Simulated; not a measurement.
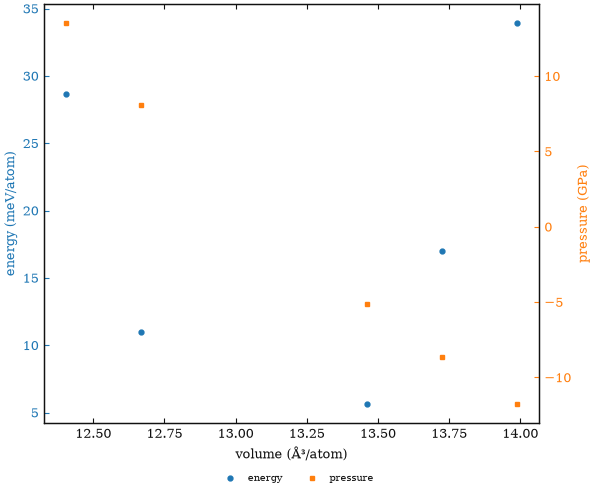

The figure shows the energy and pressure against volume for AlRh, space group Pm-3m (No. 221).

Structure:
```xyz
2
Lattice="2.9773 0.0000 0.0000 0.0000 2.9773 0.0000 0.0000 0.0000 2.9773" Properties=species:S:1:pos:R:3 pbc="T T T"
Rh    1.4887    1.4887    1.4887
Al    0.0000    0.0000    0.0000
```

How it was computed, with an electronic-structure code: plane-wave DFT, no spin polarisation; energies at scaled volumes of the given cell, shape and fractions fixed, counted from the fit's minimum, third-order Birch-Murnaghan fit. Level: PBEsol.

| setting | value |
| --- | --- |
| k mesh | 9×9×9 |
| occupations | Fermi–Dirac |
| smearing width | 0.05 eV |
| potentials | built-in PAW |
| wave cutoff | 420 eV |
| density cutoff | 1680 eV |

The points at volume 12.93 Å³/atom and 13.20 Å³/atom are left out of the plot. What values does the calculation give there?

| volume (Å³/atom) | energy (meV/atom) | pressure (GPa) |
| --- | --- | --- |
| 12.93 | 1.82 | 3.16 |
| 13.20 | 0.30 | −1.23 |

Timing: the PBEsol equation of state behind this (2 atoms in its input) took 9.1 s of wall time on 2 threads of AMD EPYC 7R43 (Zen 3). The host was shared, and the program was a development build.
